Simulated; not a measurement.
System: fcc Zn, space group Fm-3m, 1 atom in the primitive cell.

```cif
data_structure
_symmetry_space_group_name_H-M 'P 1'
_symmetry_Int_Tables_number 1
_cell_length_a 2.7786
_cell_length_b 2.7786
_cell_length_c 2.7786
_cell_angle_alpha 60.000
_cell_angle_beta 60.000
_cell_angle_gamma 60.000
_cell_volume 15.17
loop_
_atom_site_label
_atom_site_type_symbol
_atom_site_fract_x
_atom_site_fract_y
_atom_site_fract_z
_atom_site_occupancy
Zn1 Zn 0.00000 0.00000 0.00000 1
```

PBE, built-in PAW, no spin polarisation, no spin-orbit coupling, 12×12×12 k mesh, 420 eV cutoff, Fermi-Dirac smearing of 0.05 eV.

What will the band structure look like? The path is Γ–X–W–K–Γ–L–U–W–L–K|U–X.

A metal: 2 bands cross the Fermi level along this path. Bands cross the Fermi level on X–W, K–Γ, Γ–L, L–U, W–L, L–K and U–X, and not on Γ–X, W–K and U–W. At X the nearest levels lie 0.96 eV below and 1.78 eV above the Fermi level.

This isn't the form of Zn at room conditions, which is hcp.

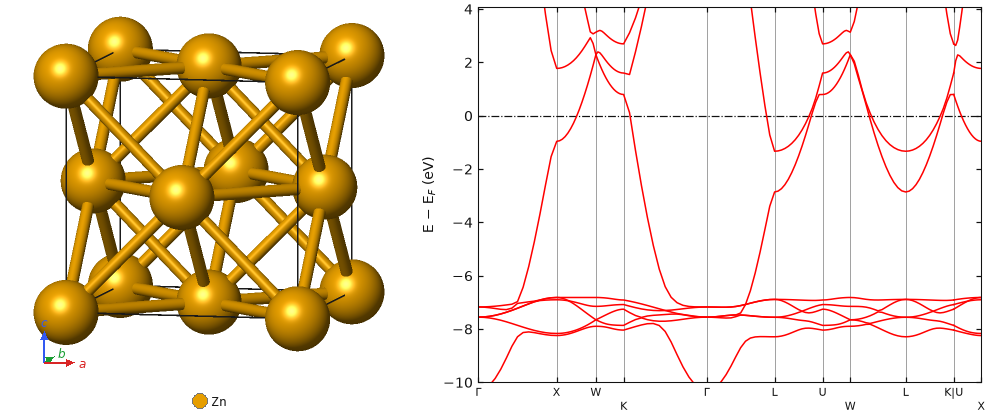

Band structure, beside the structure. Energies are counted from the Fermi level.

Timing: the PBE band structure behind this took 0.9 s (wall time) on 2 threads of Arm Neoverse V2, with a peak memory of 0.25 GiB. The command was `dft run input.yaml --threads 2 --pin off --max-ram 5632MiB --backend cpu --events-out ev --progress --plain --runs-dir out`. The host was shared, so the time is rough. The program was a development build.
